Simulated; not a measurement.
# BN: 5 runs along one coordinate

System: BN (2 atoms in the cell).
Method: DFT PBE, scalar-relativistic, plane waves, PAW, no spin polarisation.

The 5 runs differ only in the geometry, by a strain of the cell at fixed fractional positions. Against run 3, the strain is εxx = η and εyy = η. The structure derives from a Materials Project entry.

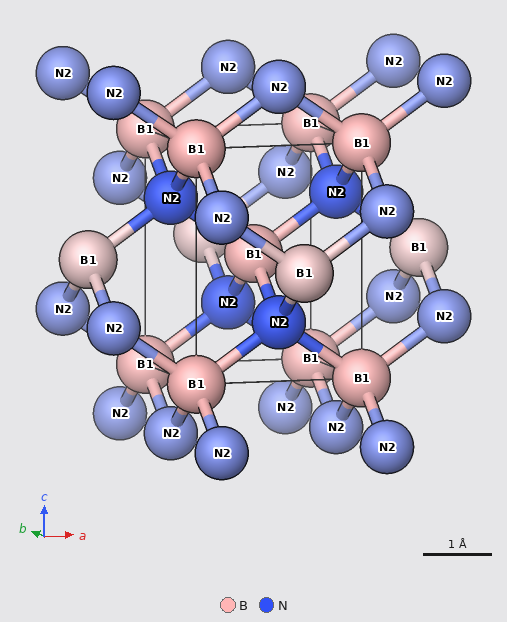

Figure 1. The structure of run 3 (ball-and-stick view of the cell 2 times as large as that of the calculation, set on its symmetry axes, seen slightly off an axis; neighbours outside the cell are drawn fainter; atoms are numbered from 1 in the order of the input).

### Input of run 3
```yaml
crystal:
  lattice:
    - [0.0, 1.813001, 1.75861097]
    - [1.813001, 0.0, 1.75861097]
    - [1.813001, 1.813001, 0.0]
  atoms:
    - { symbol: B, position: [0.0, 0.0, 0.0] }
    - { symbol: "N", position: [0.75, 0.75, 0.75] }
basis:
  ecutwfc: 420
kpoints:
  mp_grid: { grid: [12, 12, 12] }
hamiltonian:
  xc: pbe
scf:
  occupations: { method: gaussian, width: 0.05 }
output:
  forces: true
  stress: true
  eigenvalues: true
```

Run 2 differs from it as follows:
```diff
-    - [0.0, 1.813001, 1.75861097]
-    - [1.813001, 0.0, 1.75861097]
-    - [1.813001, 1.813001, 0.0]
+    - [0.0, 1.785805985, 1.75861097]
+    - [1.785805985, 0.0, 1.75861097]
+    - [1.785805985, 1.785805985, 0.0]
```

### Results, with one run withheld

| run | strain parameter η (%) | free energy per atom, from the lowest run given (meV) | pressure (GPa) | gap on the mesh (eV) |
| --- | --- | --- | --- | --- |
| 1 | −3.0000 | 46.33 | 39.57 | 4.55 |
| 2 | −1.5000 | ? | ? | ? |
| 3 | 0.0000 | 0.00 | 11.50 | 3.95 |
| 4 | 1.5000 | 2.06 | −0.18 | 3.69 |
| 5 | 3.0000 | 18.96 | −10.51 | 3.46 |

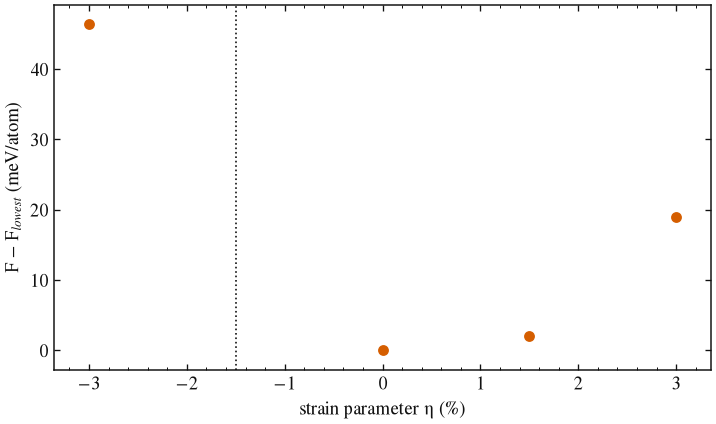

Figure 2. Free energy per atom of the runs given; the dotted line marks run 2.

Estimate the energy of run 2 from the others.

A quadratic polynomial in the coordinate, fitted to the 4 runs given, misses them by at most 0.43 meV per atom. With x = η − 0.3750, it reads F = −0.86783 − 1.8278 x + 3.5973 x² (meV per atom). At run 2 it gives 15.21 meV per atom, and the run itself gives 14.25. The fit has its minimum at η = 0.6291 %. The gap on the mesh goes, without turning, from 4.55 eV in run 1 to 3.46 eV in run 5; run 2 has 4.24 eV. These are gaps of this functional on this mesh, which can miss the band edges; they aren't the measured gap.

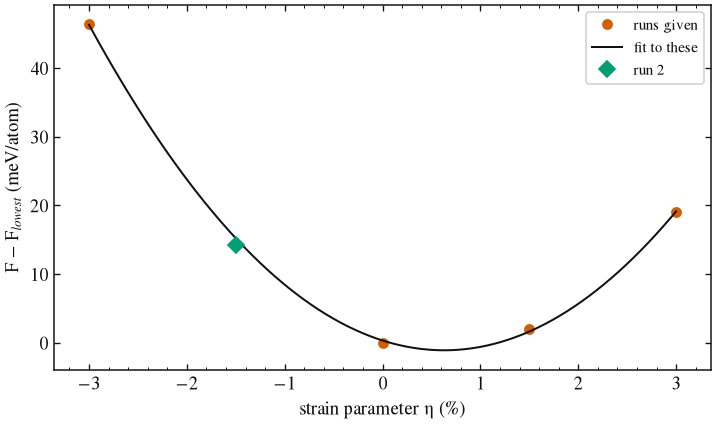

Figure 3. The fit and the withheld run.

### Output, shortened to warnings, some set-up lines, iterations and results (run 2)
```
Basis set: ecut = 420 eV, 213 PW (Γ), exchange–correlation on 36×36×36 points (8 copies of the dense FFT grid, shifted against one another)
Symmetry: 8 space group operations
k-points: 163 of 1728 (time reversal used)
Initial density: superposition of atomic densities (neutral atoms: chi_scale 0, normalization atom), corrected by the library's trained network
[...]
SCF iter   1: F=—  HF=-542.221292 eV  |F-HF|=—  |Δ(HF+E_count)|=         —  Δρ=1.97e-3  dr2=1.16e-4  ethr=1.77e-3  ⟨swp⟩=4.3  Hψ=8330  notcnv=0
SCF iter   2: F=—  HF=-542.221586 eV  |F-HF|=—  |Δ(HF+E_count)|=   2.95e-4  Δρ=9.25e-4  dr2=3.12e-5  ethr=1.45e-6  ⟨swp⟩=2.0  Hψ=3260  notcnv=0
SCF iter   3: F=—  HF=-542.221701 eV  |F-HF|=—  |Δ(HF+E_count)|=   1.14e-4  Δρ=3.54e-4  dr2=7.76e-6  ethr=3.90e-7  ⟨swp⟩=2.1  Hψ=1917  notcnv=0
SCF iter   4: F=-542.221703 eV  HF=-542.221702 eV  |F-HF|=6.10e-8  |Δ(HF+E_count)|=   1.77e-6  Δρ=3.60e-5  dr2=5.70e-8  ethr=9.70e-8  ⟨swp⟩=2.8  Hψ=2078  notcnv=0
SCF iter   5: F=-542.221703 eV  HF=-542.221703 eV  |F-HF|=8.26e-9  |Δ(HF+E_count)|=   7.30e-8  Δρ=1.01e-5  dr2=3.37e-9  ethr=7.12e-10  ⟨swp⟩=2.3  Hψ=1942  notcnv=0
SCF iter   6: F=-542.221703 eV  HF=-542.221703 eV  |F-HF|=2.91e-11  |Δ(HF+E_count)|=   9.08e-9  Δρ=5.64e-7  dr2=1.06e-11  ethr=4.21e-11  ⟨swp⟩=1.1  Hψ=4004  notcnv=0
SCF 1 converged in 6 iterations: F = -542.221703 eV  dr2 = 1.06e-11
SCF converged after 6 iterations
Free energy (F): -542.221703 eV
Harris-Foulkes:  -542.221703 eV  (|F-HF|=2.91e-11)
Internal energy: -542.221703 eV  (E = F + TS)
E sigma→0 (E₀):  -542.221703 eV
Fermi energy:    14.252347 eV
--- Per-component energies (eV) ---
  E_band       = 31.117071
  E_kinetic    = 188.743040
  E_local      = -170.206250  (includes V_loc(G=0)·N_el)
  E_nonlocal   = 57.054207
  E_hartree    = 47.775660
  E_xc         = -94.210621
  E_vxc        = -117.232917  (∫ρ·V_xc dr)
  E_paw        = -206.767633  (= ΣΔE_a)
  E_vpaw       = -22.792449  (= ΣTr[D̂ρ^β])
  E_aug_tail   = 0.000103  (compensation charges beyond the density's cutoff)
  E_ewald      = -364.610208
  E_smearing   = -0.000000  (= −TS)
  E_closure    = 0.000000  (closes the sum)
  Σ components = -542.221703   (vs F -542.221703, Δ=0.00e0)
--- Forces (eV/Å), atoms counted from 1 ---
  atom   1  B     -0.00000000     0.00000000    -0.00000000
  atom   2  N      0.00000000    -0.00000000     0.00000000
  max |Σ_I F_I| component: 3.96e-16 eV/Å
--- Stress (GPa, compression-positive) ---
       21.466969      -0.000000       0.000000
        0.000000      21.466969       0.000000
       -0.000000       0.000000      31.137070
  P = ⅓ Tr σ = 24.6903 GPa (246.903 kbar)
```

Cost: 5 timed runs behind this (PBE single point; inputs of 2 atoms) took 0.81 to 1.7 s of wall time each (median 1.6 s), on one thread (processor not recorded). The program was a development build.
